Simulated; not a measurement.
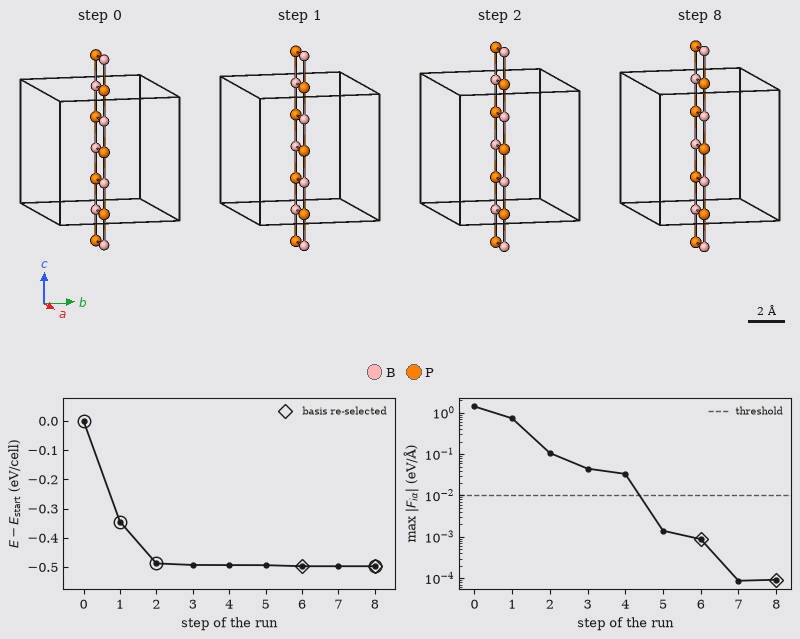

Frames of a relaxation of a wire of composition BP, marked on the history of the run. A ball-and-stick model of the 2 repeat of the cell, with the vacuum cut short, seen slightly off an axis.

Case: ladder chain of atoms.

The calculation used DFT PBE, scalar-relativistic, plane waves, PAW.

The input:
```yaml
crystal:
  lattice:
    - [10.9, 0.0, 0.0]
    - [0.0, 9.3, 0.0]
    - [0.0, 0.0, 3.5450520307]
  atoms:
    - { symbol: B, position: [0.4146260405, 0.5, 0.0], spin: 0.5 }
    - { symbol: P, position: [0.4146260405, 0.5, 0.5], spin: 0.5 }
    - { symbol: P, position: [0.5853739595, 0.5, 0.0], spin: 0.5 }
    - { symbol: B, position: [0.5853739595, 0.5, 0.5], spin: 0.5 }
basis:
  ecutwfc: 420
kpoints:
  mp_grid: { grid: [1, 1, 18] }
hamiltonian:
  xc: pbe
scf:
  occupations: { method: gaussian, width: 0.05 }
output:
  forces: true
  stress: true
  eigenvalues: true
  populations: true
  write_density: true
  write_potential: true
  elf: true
  volumetric_format: npy
magnetization:
  spin_polarized: true
relax:
  adjacent_minimum: "off"
  f_tol: 0.01
  max_steps: 45
  cell: { fix: [a, b, alpha, beta, gamma], stress_tol: 0.03 }
```

Command:
```bash
dft run input.yaml --threads 2 --pin off --max-ram 5120MiB --backend cpu --events-out ev --progress --plain --runs-dir out
```

**What happens along the run?**

The largest moves relative to the structure's centre, 0.040 Å, are those of B1 and B4. By element the largest moves are B 0.040 Å, P 0.024 Å. Along the periodic axis the drawn cell goes c 7.090 → 7.493 Å (+5.7 %). Some distances before and after: B1–P2 1.773 → 1.873 Å, B1–P3 1.861 → 1.925 Å. The energy falls by 0.497 eV per cell of the calculation in 6 accepted moves (8 points after the start). Largest force component: 1.4 eV/Å at the start, under 0.0001 eV/Å at the end. The SCF was repeated twice at an unchanged geometry on a basis and grid sized afresh for the cell, which shifted the energy by 3.6 meV per cell of the calculation at most. The program noted that the starting moments weren't kept. The run took 3.6 min on 2 threads of Intel(R) Xeon(R) Processor @ 2.50GHz (Skylake/Cascade Lake), with other jobs on the host, peak memory 0.63 GiB. Energy changes below include the shifts from bases selected anew. From step 0 to 1: B atoms move most (0.02 Å), energy −0.344 eV per cell of the calculation. From step 1 to 2: B atoms move most (0.03 Å), energy −0.143 eV per cell of the calculation. From step 2 to 8: energy −9.6 meV per cell of the calculation.

```json
{"step": "0", "E − E(0), meV/atom": "0.00", "largest force component, eV/Å": "1.4168", "note": ""}
{"step": "1", "E − E(0), meV/atom": "-86.12", "largest force component, eV/Å": "0.7321", "note": ""}
{"step": "2", "E − E(0), meV/atom": "-121.81", "largest force component, eV/Å": "0.1064", "note": ""}
{"step": "3", "E − E(0), meV/atom": "-123.13", "largest force component, eV/Å": "0.0446", "note": ""}
{"step": "4", "E − E(0), meV/atom": "-123.24", "largest force component, eV/Å": "0.0333", "note": ""}
{"step": "5", "E − E(0), meV/atom": "-123.29", "largest force component, eV/Å": "0.0014", "note": ""}
{"step": "6", "E − E(0), meV/atom": "-124.20", "largest force component, eV/Å": "0.0009", "note": "same geometry, new basis"}
{"step": "7", "E − E(0), meV/atom": "-124.20", "largest force component, eV/Å": "0.0001", "note": ""}
{"step": "8", "E − E(0), meV/atom": "-124.21", "largest force component, eV/Å": "0.0001", "note": "same geometry, new basis"}
```
